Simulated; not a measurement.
Cell and atoms:

Space group I4/mcm (No. 140). a = 6.317 Å, b = 6.317 Å, c = 5.004 Å, α = 90.00°, β = 90.00°, γ = 90.00°
```json
{"atom": "Ta", "site": "8h", "symmetry": "m.2m", "x": "0.3365", "y": "0.1635", "z": "0.5000"}
{"atom": "Si", "site": "4a", "symmetry": "422", "x": "0.0000", "y": "0.0000", "z": "0.2500"}
```

Work out the structure from the coordinates.

Chemical formula Ta$_{2}$Si. The atoms follow space group I4/mcm (No. 140); the Bravais lattice is body-centred tetragonal. Cell content 8 Ta, 4 Si; Z = 4. The neighbours of Ta are four Si and three Ta (2.67 Å to Si, 2.92 to 2.94 Å to Ta). Each Si has eight Ta and two Si (2.67 Å to Ta, 2.50 Å to Si). Not all metal-metal contacts are counted. The bonds build a three-dimensional framework.

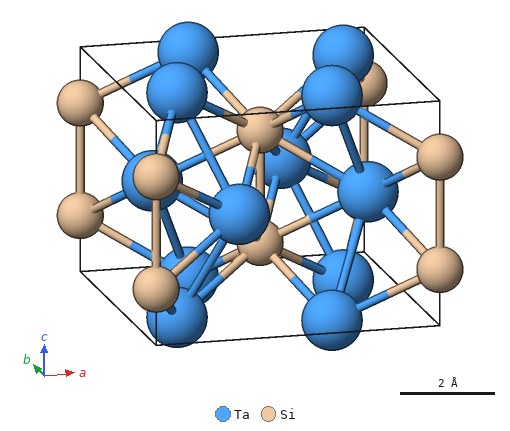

Drawn in the ball-and-stick manner and seen slightly off an axis. The parallelepiped is the conventional unit cell. Colours: tantalum blue, silicon light orange.

Its origin is a structure listed in the Materials Project. It was relaxed with DFT PBE, scalar-relativistic, plane waves, PAW under a constraint or pressure on the cell, so some stress remains.

At this level of theory the cell isn't at rest (stretched, at -5 GPa), so its distances can differ from those at equilibrium, the more so the softer the solid.

Run time: the PBE cell relaxation behind this (12 atoms in its input) took 4.5 min on one thread of AMD EPYC 7R43 (Zen 3), with a peak memory of 0.81 GiB. Command: `dft run input.yaml --threads 1 --pin off --max-ram 2560MiB --backend cpu --events-out ev --progress --plain --runs-dir out`. The host was shared, so the time is rough. The program was a development build.
